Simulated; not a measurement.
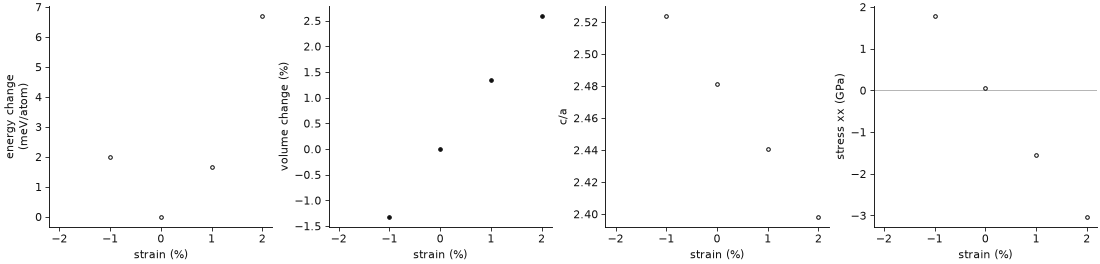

Plotted: energy change, volume change, c/a and stress xx against strain for SnO, space group P4/nmm (No. 129).

Cell as given: a = 3.836 Å, b = 3.836 Å, c = 9.518 Å, α = 90.00°, β = 90.00°, γ = 90.00°; 8 atoms.

Computed with an electronic-structure code: energy, stress and cell of a relaxed crystal along a series of strains, atoms and what the cell freedom names relaxed within the symmetry; stress is positive in compression; plane waves with PAW datasets, Γ-centred k mesh; energies extrapolated to zero smearing. Level: PBE with D3(BJ), no spin polarisation.

| setting | value |
| --- | --- |
| wave cutoff | 420 eV |
| k mesh | 10×10×4 |
| occupations | Gaussian |
| smearing width | 0.1 eV |
| strain kind | biaxial in the ab plane |
| cell freedom | length and tilt of c free |

The stress yy equals the stress xx.

The point at strain −2 % is left out of the plot. What does the calculation give there?

```
strain (%)  energy change (meV/atom)  volume change (%)     c/a  stress xx (GPa)
        -2                      7.84              -2.72  2.5644             3.61
```

Note: a crossing between the sampled k points may be missed; the gap is small or closes, and spin-orbit coupling could change it; structure snapped to symmetry.

Wall times with 8 atoms in the input: PBE+D3(BJ) single point, 24 s; PBE+D3(BJ) cell relaxation (4 runs), 2.1 to 3.5 min each. They ran on 2 threads of Intel Xeon at 2.7 GHz. This isn't a like-for-like benchmark. The hosts were shared, so the times are rough. The program was a development build.
